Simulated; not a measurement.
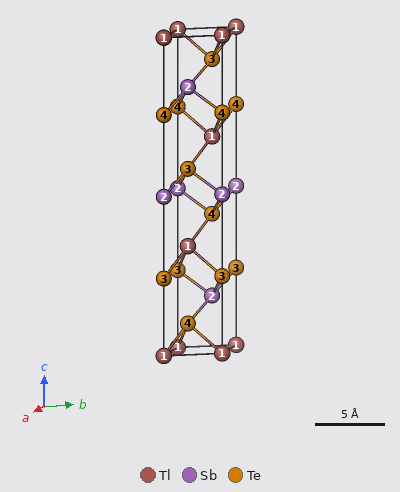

Fig. 1: The starting structure (ball-and-stick view of the cell 3 times as large as that of the calculation, set on its symmetry axes, seen slightly off an axis; atoms are numbered from 1 in the order of the input). An atom can appear more than once, as a periodic image.

## Run report: TlSbTe2, geometry relaxation

System: TlSbTe2 (4 atoms in the cell).
Method: DFT PBE, scalar-relativistic, plane waves, PAW, no spin polarisation.

The structure derives from an entry of the Crystallography Open Database. Figures and captions count atoms from 1; the log counts them from 0 in places.

## Input
```yaml
crystal:
  lattice:
    - [2.212499515, 1.2773871906, 7.7676701306]
    - [-2.212499515, 1.2773871906, 7.7676701306]
    - [0.0, -2.5547743812, 7.7676701306]
  atoms:
    - { symbol: Tl, position: [0.0, 0.0, 0.0] }
    - { symbol: Sb, position: [0.5, 0.5, 0.5] }
    - { symbol: Te, position: [0.243, 0.243, 0.243] }
    - { symbol: Te, position: [0.757, 0.757, 0.757] }
basis:
  ecutwfc: 420
  ecutrho_ratio: 4
kpoints:
  mp_grid: { grid: [6, 6, 6] }
hamiltonian:
  xc: pbe
scf:
  occupations: { method: gaussian, width: 0.05 }
output:
  forces: true
  stress: true
  eigenvalues: true
relax:
  f_tol: 0.015
  max_steps: 40
  cell: { stress_tol: 0.15, fix: [volume] }
```

Hardware: 4 threads of Arm Neoverse V1, 24 GiB of memory available, shared host.

Run as:
```bash
dft run input.yaml --threads 4 --pin off --max-ram 8192MiB --backend cpu --events-out ev --progress --plain --runs-dir out
```

## What the program printed
```
basis.fft_grid_basis auto: the FFT boxes are laid along the combinations [[1, 0, -1], [0, 1, -1], [0, 0, 1]] of the cell's own vectors, 4.425, 4.425 and 8.177 Å long. The dense box has 30×30×60 points. Along the cell's own vectors, as sized, it would have 60×60×60, 4.00 times as many. Of the 12 symmetry operations that the crystal satisfies within crystal.symmetry.tolerance (time reversal apart; of a slab, those that keep its plane) the dense box along the cell's own vectors carries 12, and the one as laid loses 8 of those. basis.fft_grid_basis: typed keeps the cell's own vectors: state it where this run's energies or levels are differenced outside the engine with another run's, or held beside a run that keeps those vectors.
Engine: dft, aarch64-unknown-linux-gnu
Pseudopotentials: kind: paw
Pseudopotential: Tl, paw, valence charge 13, recommended cutoff 420 eV (normal), Tl.paw
Pseudopotential: Sb, paw, valence charge 15, recommended cutoff 420 eV (normal), Sb.paw
Pseudopotential: Te, paw, valence charge 16, recommended cutoff 420 eV (normal), Te.paw
Functional definition: PBE
  parameter kappa = 0.804
  parameter beta = 0.06672455060314922
  exchange = pbe_x(kappa = kappa, mu = beta*pi^2/3)
  correlation = pbe_c(beta = beta)
Crystal: 4 atoms, lattice volume = 131.719 Å³
Basis set: ecut = 420 eV, 2587 PW (Γ), FFT grids on a1−a3, a2−a3, a3, exchange–correlation on 60×60×120 points (8 copies of the dense FFT grid, shifted against one another)
Bands: 36, of which v1, the nominal top of the filled ones, is band 30 counted from 1 (29 counted from 0)
Symmetry: 12 space group operations
Space group: R-3m (ITA 166), of the structure as read, at distance tolerance 5.1e-5 Å
k-points: 32 of 216
Non-local potential: Tl, projectors of the file, l = 0: 2, l = 1: 2, l = 2: 2, l = 3: 1
Non-local potential: Sb, projectors of the file, l = 0: 2, l = 1: 2, l = 2: 2, l = 3: 2
Non-local potential: Te, projectors of the file, l = 0: 2, l = 1: 2, l = 2: 2, l = 3: 2
PAW form: soft (Blöchl's): semilocal exchange-correlation on the pseudo side does not see the compensation charge
PAW one-centre angular grid: Tl, 590 points (default); XC on 64 Gauss nodes
PAW one-centre angular grid: Sb, 590 points (default); XC on 64 Gauss nodes
PAW one-centre angular grid: Te, 590 points (default); XC on 64 Gauss nodes
Initial density: superposition of atomic densities (neutral atoms: chi_scale 0, normalization atom), corrected by the library's trained network
Initial wavefunctions: pseudopotential atomic-orbital guess
Functional: x = pbe(κ = 0.804, μ = 0.2195149727645171), c = pbe(β = 0.06672455060314922)
SCF iter   1: F=—  HF=-31889.427102 eV  |F-HF|=—  |Δ(HF+E_count)|=         —  Δρ=8.02e-4  dr2=1.92e-3  ethr=1.77e-3  ⟨swp⟩=8.1  Hψ=5042  notcnv=0
preconditioner: auto → Kerker (q_TF=auto, 2.393 Å⁻¹)  [metal: Δε(μ)=0.004 eV  Ē_g=10.043 eV  σ=0.050 eV  W_gap=0.05  n_scr=28 (ndim 8)  ℏωp=17.7 eV  f_vac=0.019  D(μ)=0.24/eV (n_scr^D=0)]
SCF iter   2: F=—  HF=-31889.423770 eV  |F-HF|=—  |Δ(HF+E_count)|=   3.33e-3  Δρ=5.26e-4  dr2=1.04e-3  ethr=3.20e-6  ⟨swp⟩=2.3  Hψ=2412  notcnv=0  defer=2
SCF iter   3: F=—  HF=-31889.423855 eV  |F-HF|=—  |Δ(HF+E_count)|=   8.58e-5  Δρ=2.13e-4  dr2=2.86e-4  ethr=1.74e-6  ⟨swp⟩=2.4  Hψ=1647  notcnv=0  defer=2
SCF iter   4: F=—  HF=-31889.423882 eV  |F-HF|=—  |Δ(HF+E_count)|=   2.70e-5  Δρ=1.31e-4  dr2=6.44e-5  ethr=4.77e-7  ⟨swp⟩=2.0  Hψ=1280  notcnv=0  defer=2
SCF iter   5: F=—  HF=-31889.423874 eV  |F-HF|=—  |Δ(HF+E_count)|=   8.34e-6  Δρ=4.24e-5  dr2=7.33e-6  ethr=1.07e-7  ⟨swp⟩=2.0  Hψ=1744  notcnv=0  defer=2
SCF iter   6: F=—  HF=-31889.423875 eV  |F-HF|=—  |Δ(HF+E_count)|=   1.03e-6  Δρ=2.61e-5  dr2=1.23e-6  ethr=1.22e-8  ⟨swp⟩=2.0  Hψ=1373  notcnv=0  defer=2
SCF iter   7: F=-31889.423875 eV  HF=-31889.423875 eV  |F-HF|=2.30e-8  |Δ(HF+E_count)|=   2.57e-7  Δρ=7.43e-6  dr2=8.15e-8  ethr=1.67e-10  ⟨swp⟩=7.9  Hψ=5962  notcnv=0
SCF 1 converged in 7 iterations: F = -31889.423875 eV  dr2 = 8.15e-8
  greatest PAW one-centre occupation: 0.998 electrons in one spin orbital (limit 2), on the Te atom at site 3 (counted from 0), in its partial waves of l = 2
relax step   1: F+E_penalty+E_count = -31889.42387486 eV  Δ(F+E_penalty+E_count) = +0.000e0 eV  max|allowed force component| = 3.031e-1 eV/Å  Δτ_max = 0.0000 Å  P = +1.385 GPa  Ω = 131.719 Å³  fix = [volume]  reactions: volume +1.385 GPa  (7 SCF iters, dr2 threshold 1.00e-7 eV, accepted)
Basis set: ecut = 420 eV, 2599 PW (Γ), FFT grids on a1−a3, a2−a3, a3, exchange–correlation on 60×60×120 points (8 copies of the dense FFT grid, shifted against one another)
Initial density: handed on by an earlier stage of this run
Initial wavefunctions: those handed on with the density
iter 1 solved again at ethr=9.25e-6 eV; its pass at ethr=3.10e-3 eV (dr2=5.55e-3 eV) is discarded
SCF iter   1: F=—  HF=-31889.433010 eV  |F-HF|=—  |Δ(HF+E_count)|=         —  Δρ=1.94e-3  dr2=5.20e-3  ethr=9.25e-6  ⟨swp⟩=2.0  Hψ=6538  notcnv=0
preconditioner: auto → Kerker (q_TF=auto, 2.393 Å⁻¹)  [metal: Δε(μ)=0.043 eV  Ē_g=10.091 eV  σ=0.050 eV  W_gap=0.46  n_scr=28 (ndim 8)  ℏωp=17.7 eV  f_vac=0.024  D(μ)=0.17/eV (n_scr^D=0)]
SCF iter   2: F=—  HF=-31889.432007 eV  |F-HF|=—  |Δ(HF+E_count)|=   1.00e-3  Δρ=1.12e-3  dr2=1.80e-3  ethr=8.66e-6  ⟨swp⟩=1.9  Hψ=2023  notcnv=0
SCF iter   3: F=—  HF=-31889.431628 eV  |F-HF|=—  |Δ(HF+E_count)|=   3.80e-4  Δρ=2.05e-4  dr2=1.37e-4  ethr=3.00e-6  ⟨swp⟩=2.0  Hψ=1868  notcnv=0
SCF iter   4: F=—  HF=-31889.431622 eV  |F-HF|=—  |Δ(HF+E_count)|=   5.73e-6  Δρ=6.87e-5  dr2=1.76e-5  ethr=2.28e-7  ⟨swp⟩=2.1  Hψ=1421  notcnv=0
SCF iter   5: F=—  HF=-31889.431624 eV  |F-HF|=—  |Δ(HF+E_count)|=   1.63e-6  Δρ=2.10e-5  dr2=1.09e-6  ethr=2.94e-8  ⟨swp⟩=2.1  Hψ=1608  notcnv=0
SCF iter   6: F=-31889.431624 eV  HF=-31889.431624 eV  |F-HF|=1.17e-7  |Δ(HF+E_count)|=   6.54e-7  Δρ=7.99e-6  dr2=1.24e-7  ethr=6.67e-10  ⟨swp⟩=7.0  Hψ=5043  notcnv=0
SCF 2 converged in 6 iterations: F = -31889.431624 eV  dr2 = 1.24e-7
relax step   2: F+E_penalty+E_count = -31889.43162432 eV  Δ(F+E_penalty+E_count) = -7.749e-3 eV  max|allowed force component| = 2.240e-1 eV/Å  Δτ_max = 0.0895 Å  P = +2.187 GPa  Ω = 131.719 Å³  energy of the carried Pulay correction = +8.066e-18 eV  fix = [volume]  reactions: volume +2.187 GPa  (6 SCF iters, dr2 threshold 4.00e-7 eV, accepted)
Basis set: ecut = 420 eV, 2611 PW (Γ), FFT grids on a1−a3, a2−a3, a3, exchange–correlation on 60×60×120 points (8 copies of the dense FFT grid, shifted against one another)
iter 1 solved again at ethr=1.58e-6 eV; its pass at ethr=3.10e-3 eV (dr2=9.50e-4 eV) is discarded
SCF iter   1: F=—  HF=-31889.441233 eV  |F-HF|=—  |Δ(HF+E_count)|=         —  Δρ=8.40e-4  dr2=9.67e-4  ethr=1.58e-6  ⟨swp⟩=2.1  Hψ=6726  notcnv=0
preconditioner: auto → Kerker (q_TF=auto, 2.393 Å⁻¹)  [metal: Δε(μ)=0.018 eV  Ē_g=10.072 eV  σ=0.050 eV  W_gap=0.20  n_scr=28 (ndim 8)  ℏωp=17.7 eV  f_vac=0.022  D(μ)=0.20/eV (n_scr^D=0)]
SCF iter   2: F=—  HF=-31889.441039 eV  |F-HF|=—  |Δ(HF+E_count)|=   1.93e-4  Δρ=4.72e-4  dr2=3.22e-4  ethr=1.58e-6  ⟨swp⟩=2.0  Hψ=2112  notcnv=0
SCF iter   3: F=—  HF=-31889.440967 eV  |F-HF|=—  |Δ(HF+E_count)|=   7.20e-5  Δρ=9.15e-5  dr2=2.52e-5  ethr=5.36e-7  ⟨swp⟩=2.0  Hψ=1856  notcnv=0
SCF iter   4: F=—  HF=-31889.440966 eV  |F-HF|=—  |Δ(HF+E_count)|=   1.46e-6  Δρ=2.91e-5  dr2=2.90e-6  ethr=4.20e-8  ⟨swp⟩=2.0  Hψ=1421  notcnv=0
SCF iter   5: F=-31889.440966 eV  HF=-31889.440966 eV  |F-HF|=8.72e-8  |Δ(HF+E_count)|=   2.83e-7  Δρ=8.92e-6  dr2=1.63e-7  ethr=6.67e-10  ⟨swp⟩=4.5  Hψ=5230  notcnv=0
SCF 3 converged in 5 iterations: F = -31889.440966 eV  dr2 = 1.63e-7
relax step   3: F+E_penalty+E_count = -31889.44096618 eV  Δ(F+E_penalty+E_count) = -9.342e-3 eV  max|allowed force component| = 1.462e-3 eV/Å  Δτ_max = 0.0378 Å  P = +1.828 GPa  Ω = 131.719 Å³  energy of the carried Pulay correction = +1.613e-17 eV  fix = [volume]  reactions: volume +1.828 GPa  (5 SCF iters, dr2 threshold 4.00e-7 eV, accepted)
Initial wavefunctions: pseudopotential atomic-orbital guess (no wavefunctions were taken with the density)
iter 1 solved again at ethr=2.21e-7 eV; its pass at ethr=3.10e-3 eV (dr2=1.33e-4 eV) is discarded
SCF iter   1: F=—  HF=-31889.440850 eV  |F-HF|=—  |Δ(HF+E_count)|=         —  Δρ=6.38e-5  dr2=2.78e-7  ethr=2.21e-7  ⟨swp⟩=3.2  Hψ=8135  notcnv=0
preconditioner: auto → Kerker (q_TF=auto, 2.393 Å⁻¹)  [metal: Δε(μ)=0.023 eV  Ē_g=10.072 eV  σ=0.050 eV  W_gap=0.26  n_scr=28 (ndim 8)  ℏωp=17.7 eV  f_vac=0.023  D(μ)=0.20/eV (n_scr^D=0)]
SCF iter   2: F=—  HF=-31889.440934 eV  |F-HF|=—  |Δ(HF+E_count)|=   8.42e-5  Δρ=3.26e-5  dr2=1.25e-7  ethr=4.64e-10  ⟨swp⟩=2.2  Hψ=2109  notcnv=0
SCF iter   3: F=—  HF=-31889.440963 eV  |F-HF|=—  |Δ(HF+E_count)|=   2.89e-5  Δρ=3.05e-6  dr2=2.35e-8  ethr=2.08e-10  ⟨swp⟩=2.0  Hψ=1420  notcnv=0
SCF iter   4: F=—  HF=-31889.440963 eV  |F-HF|=—  |Δ(HF+E_count)|=   8.87e-9  Δρ=1.89e-6  dr2=3.99e-9  ethr=3.92e-11  ⟨swp⟩=2.0  Hψ=1552  notcnv=0
SCF iter   5: F=-31889.440963 eV  HF=-31889.440963 eV  |F-HF|=2.55e-11  |Δ(HF+E_count)|=   7.15e-8  Δρ=2.97e-7  dr2=1.58e-10  ethr=1.00e-12  ⟨swp⟩=4.6  Hψ=5166  notcnv=0
SCF 4 converged in 5 iterations: F = -31889.440963 eV  dr2 = 1.58e-10
relax step   4: F+E_penalty+E_count = -31889.44096332 eV  Δ(F+E_penalty+E_count) = +2.857e-6 eV  max|allowed force component| = 1.525e-3 eV/Å  Δτ_max = 0.0000 Å  P = +1.828 GPa  Ω = 131.719 Å³  fix = [volume]  reactions: volume +1.828 GPa  stress off target by 3.45e-2 GPa on what of the cell is left free  SCF on the basis re-selected at this cell (its energy is not comparable with the rows above)  (5 SCF iters)
```

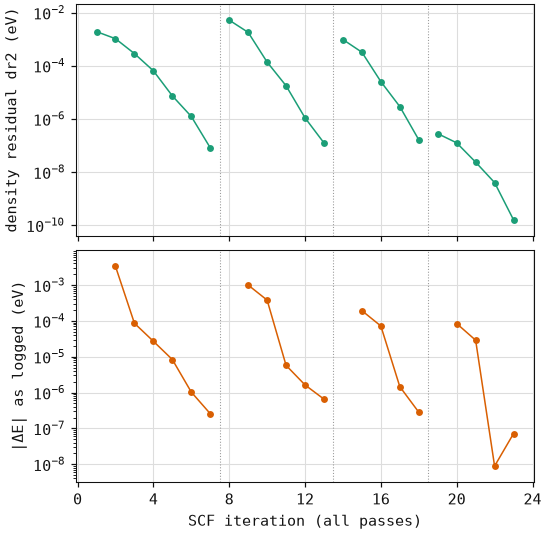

Fig. 2: Convergence of the self-consistent field: density residual dr2 and size of the energy change against the SCF iteration. The dotted lines part the SCF passes of the relaxation: geometry steps, rejected trials and re-solves on a re-selected basis. The passes take 7, 6, 5 and 5 iterations.

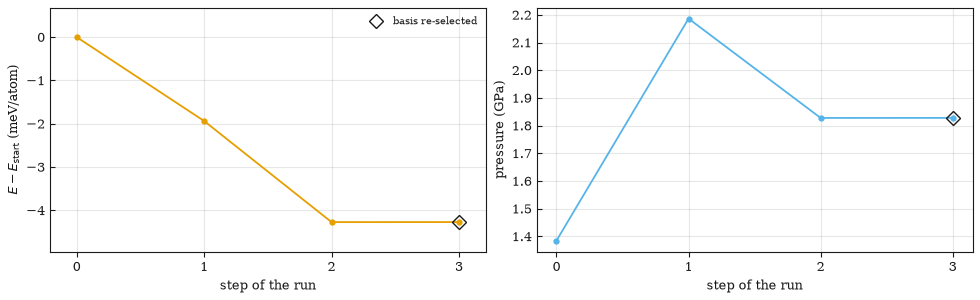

Fig. 3: Progress of the relaxation, step by step (the first geometry is step 0 here and step 1 in the log).

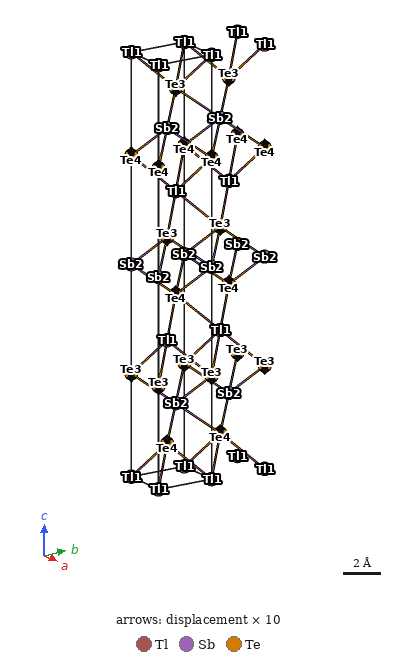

Fig. 4: The starting structure with the displacements (without the part carried along by the change of the cell) as black arrows, magnified 10 times (ball-and-stick view of the cell 3 times as large as that of the calculation, set on its symmetry axes, repeated 1 × 2 × 1, seen slightly off an axis). The energy falls by 4.3 meV per atom in 2 geometry steps. The largest force component goes from 0.3 to 0.0015 eV/Å. Pressure: 1.38 GPa at the start and 1.83 GPa at the end. The largest moves relative to the cell, 0.051 Å, are those of Te3 and Te4. Sb and Tl stay in place. The drawn cell changes at constant volume: a = b 4.425 → 4.440 Å (+0.3 %), c 23.303 → 23.147 Å (−0.7 %). Distances before and after: Tl1–Te3 3.310 → 3.341 Å, Sb2–Te3 3.113 → 3.084 Å. The space group stays R-3m (No. 166). A last SCF at the same geometry on a re-selected plane-wave basis shifts the energy by +0.0 meV per atom. (Atoms are counted from 1 in the order of the input.)

```
basis re-selected at this cell: Δ(F+E_penalty+E_count) = +2.857e-6 eV, ΔP = +0.000 GPa vs the last step (what re-selecting the basis moved, of the pressure what is left beyond the Pulay correction that the steps carried, after the strain that the cell walked since its last selection, with what the two solves' SCF thresholds leave and, on support functions, any second-order correction that the steps lacked; it is no measure of the basis error at this ecutwfc). This SCF's stress stands 3.45e-2 GPa from its target on what of the cell is left free (relax.cell.stress_tol is 1.50e-1 GPa) and its largest allowed force component is 1.53e-3 eV/Å (relax.f_tol is 1.50e-2 eV/Å): within both
SCF converged after 5 iterations
Free energy (F): -31889.440963 eV
Harris-Foulkes:  -31889.440963 eV  (|F-HF|=2.55e-11)
Internal energy: -31889.440716 eV  (E = F + TS)
E sigma→0 (E₀):  -31889.440840 eV
Entropy (-TS):   -0.000247 eV (-0.062 meV/atom)
Fermi energy:    8.918315 eV
--- Per-component energies (eV) ---
  E_band       = -715.260075
  E_kinetic    = 899.961855
  E_local      = -5255.767707  (includes V_loc(G=0)·N_el)
  E_nonlocal   = 58.171309
  E_hartree    = 2775.823052
  E_xc         = -618.199927
  E_vxc        = -446.908158  (∫ρ·V_xc dr)
  E_paw        = -24061.424056  (= ΣΔE_a)
  E_vpaw       = -1522.363396  (= ΣTr[D̂ρ^β])
  E_aug_tail   = -0.000352  (compensation charges beyond the density's cutoff)
  E_ewald      = -5688.004889
  E_smearing   = -0.000247  (= −TS)
  E_closure    = 0.000000  (closes the sum)
  Σ components = -31889.440963   (vs F -31889.440963, Δ=0.00e0)
--- Forces (eV/Å), atoms counted from 1 ---
  atom   1  Tl    -0.00000000     0.00000000     0.00000000
  atom   2  Sb     0.00000000     0.00000000     0.00000000
  atom   3  Te     0.00000000    -0.00000000    -0.00152536
  atom   4  Te    -0.00000000     0.00000000     0.00152536
  max |Σ_I F_I| component: 3.94e-31 eV/Å
--- Stress (GPa, compression-positive) ---
        1.810722       0.000000      -0.000000
        0.000000       1.810722       0.000000
       -0.000000       0.000000       1.862544
  P = ⅓ Tr σ = 1.8280 GPa (18.280 kbar)
--- Band table (eV; the first three rows and the last of 32) ---
  k-point 0: bands = ["-27.8709", "-27.8709", "-27.8708", "-27.8708", "-27.8675", "-27.8675", "-27.8664", "-27.8664", "-27.8650", "-27.8647", "-20.7339", "-20.7339", "-20.7272", "-20.7260", "-20.7260", "-3.8983", "-2.3604", "-2.3604", "-2.3203", "-2.3072", "-2.3072", "-2.3025", "0.4102", "3.8399", "6.7035", "6.7035", "6.7909", "7.5444", "7.5444", "8.9067", "8.9299", "9.6529", "9.6529", "13.1224", "13.3827", "13.3827"]
  k-point 1: bands = ["-27.8709", "-27.8708", "-27.8707", "-27.8706", "-27.8674", "-27.8674", "-27.8666", "-27.8664", "-27.8648", "-27.8646", "-20.7341", "-20.7332", "-20.7269", "-20.7266", "-20.7261", "-3.6731", "-2.5386", "-2.3492", "-2.3287", "-2.3088", "-2.3055", "-2.0054", "0.4467", "3.2483", "5.6739", "6.2410", "6.6435", "7.4491", "7.5792", "8.0655", "10.0852", "10.1860", "10.4960", "12.4773", "12.8456", "13.0306"]
  k-point 2: bands = ["-27.8710", "-27.8707", "-27.8704", "-27.8703", "-27.8674", "-27.8672", "-27.8668", "-27.8663", "-27.8645", "-27.8643", "-20.7345", "-20.7317", "-20.7278", "-20.7263", "-20.7260", "-3.0976", "-2.5757", "-2.3404", "-2.3396", "-2.2891", "-2.2850", "-1.7388", "0.1020", "2.8701", "4.2751", "5.6594", "6.3741", "6.9834", "7.1304", "7.4516", "10.4354", "10.9763", "10.9943", "12.5306", "12.7547", "13.0119"]
  k-point 31: bands = ["-27.8709", "-27.8709", "-27.8708", "-27.8708", "-27.8674", "-27.8674", "-27.8665", "-27.8665", "-27.8649", "-27.8647", "-20.7339", "-20.7339", "-20.7272", "-20.7260", "-20.7260", "-3.7844", "-2.6351", "-2.3604", "-2.3604", "-2.3091", "-2.3071", "-2.3071", "1.1796", "2.8811", "6.7348", "6.7348", "7.4235", "7.4235", "7.4565", "8.0726", "10.0003", "10.0003", "10.0458", "12.0327", "12.5435", "12.5435"]
--- Relaxed structure (3 steps of the walk, 3 accepted, 1 SCFs on fresh bases) ---
  F+E_penalty+E_count = -31889.44096332 eV   max|allowed force component| = 1.525e-3 eV/Å   (the final SCF, on the basis selected at the relaxed cell)
  cell:  # Å, volume = 131.7188 Å³
    - [2.2199593649641765, 1.281694136952098, 7.715553595968409]
    - [-2.2199593649641765, 1.281694136952098, 7.715553595968409]
    - [-1.9319525302800964e-18, -2.563388273904196, 7.715553595968409]
  atoms:
    - { symbol: Tl, position: [-1.488840666343463e-19, -1.4888406663434606e-19, -1.4888406663434625e-19] }
    - { symbol: Sb, position: [0.49999999999999994, 0.49999999999999994, 0.49999999999999994] }
    - { symbol: Te, position: [0.24078089543677697, 0.24078089543677697, 0.24078089543677697] }
    - { symbol: Te, position: [0.7592191045632228, 0.7592191045632228, 0.7592191045632228] }
```

## Trajectory as extended XYZ (Å, eV, eV/Å), 4 frames, from step=1 to step=4
```
4
Lattice="2.2125 1.2774 7.7677 -2.2125 1.2774 7.7677 0.0000 -2.5548 7.7677" Properties=species:S:1:pos:R:3:forces:R:3 step=1 energy=-31889.42388 pressure_GPa=1.38
Tl    0.0000    0.0000    0.0000    0.0000   0.0000   0.0000
Sb    0.0000    0.0000   11.6515    0.0000   0.0000   0.0000
Te    0.0000    0.0000    5.6626    0.0000   0.0000  -0.3031
Te    0.0000    0.0000   17.6404    0.0000   0.0000   0.3031
4
Lattice="2.2259 1.2851 7.6746 -2.2259 1.2851 7.6746 0.0000 -2.5702 7.6746" Properties=species:S:1:pos:R:3:forces:R:3 step=2 energy=-31889.43162 pressure_GPa=2.19
Tl    0.0000    0.0000    0.0000    0.0000   0.0000   0.0000
Sb    0.0000    0.0000   11.5119    0.0000   0.0000   0.0000
Te    0.0000    0.0000    5.5064    0.0000   0.0000   0.2240
Te    0.0000    0.0000   17.5175    0.0000   0.0000  -0.2240
4
Lattice="2.2200 1.2817 7.7156 -2.2200 1.2817 7.7156 0.0000 -2.5634 7.7156" Properties=species:S:1:pos:R:3:forces:R:3 step=3 energy=-31889.44097 pressure_GPa=1.83
Tl    0.0000    0.0000    0.0000    0.0000   0.0000   0.0000
Sb    0.0000    0.0000   11.5733    0.0000   0.0000   0.0000
Te    0.0000    0.0000    5.5733    0.0000   0.0000  -0.0015
Te    0.0000    0.0000   17.5734    0.0000   0.0000   0.0015
4
Lattice="2.2200 1.2817 7.7156 -2.2200 1.2817 7.7156 0.0000 -2.5634 7.7156" Properties=species:S:1:pos:R:3:forces:R:3 step=4 energy=-31889.44096 pressure_GPa=1.83
Tl    0.0000    0.0000    0.0000    0.0000   0.0000   0.0000
Sb    0.0000    0.0000   11.5733    0.0000   0.0000   0.0000
Te    0.0000    0.0000    5.5733    0.0000   0.0000  -0.0015
Te    0.0000    0.0000   17.5734    0.0000   0.0000   0.0015
```

## Results in brief

- outcome: converged
- space group (tolerance 0.01 Å): R-3m (166)
- electrons treated: 60
- free energy: −31889.4410 eV
- Fermi energy: 8.918 eV
- gap on the k-point mesh: 0.02 eV
- pressure: 1.83 GPa
- final volume: 131.72 Å³
- largest force (length of the vector) at the end: 0.002 eV/Å
- final cell: a = 8.130 Å, b = 8.130 Å, c = 8.130 Å, α = 31.69°, β = 31.69°, γ = 31.69°
- wall time: 13 s (CPU time 47 s)
- peak memory: 0.54 GiB

## Notes

Spin–orbit coupling is left out, which matters for Tl.
